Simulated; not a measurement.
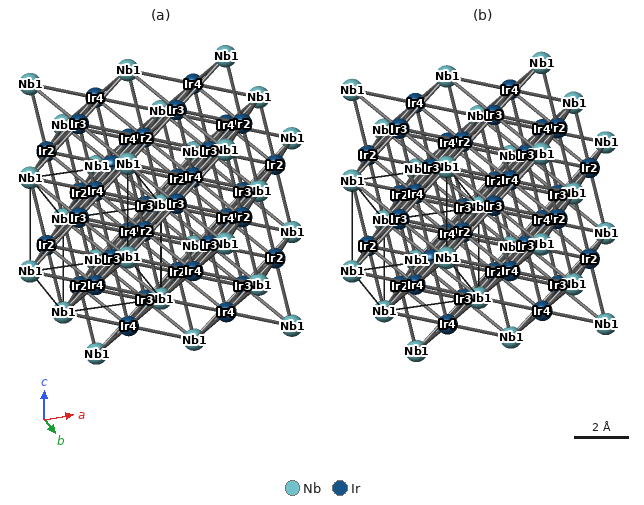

Left: a symmetric starting cell of NbIr₃. Right: the same structure after one change, at the same scale. Style: ball-and-stick. Shown: the cell of the calculation, repeated 2 × 2 × 2 with one cell outlined, from a free direction.

Theory: DFT PBEsol, scalar-relativistic, plane waves, PAW. Set-up: plane-wave cutoff 420 eV; k-point mesh 12 × 12 × 12; occupations gaussian; smearing width 0.1 eV; no spin polarisation.

Which change leads from the left to the right?

All lengths are scaled by −3.1 % (volume −9.1 %), the atoms keeping their fractional coordinates. No relaxation follows. The starting cell wasn't computed here and needn't be at equilibrium, so pressure and forces aren't due to the change alone.

What does the change do?

Some distances before and after: Ir–Nb 2.751 → 2.665 Å, Ir–Ir 2.751 → 2.665 Å. The space group stays Pm-3m (No. 221). The pressure is 37.7 GPa (not all of it need come from the change, since the unchanged cell can be under pressure at this level too). All forces vanish by symmetry.

The PBEsol single point behind this (4 atoms in its input) took 5.1 s of wall time on one thread (processor not recorded). Command: `dft run input.yaml --threads 1 --pin off --max-ram 1331MiB --backend cpu --events-out ev --progress --plain --runs-dir out`. The program was a development build.
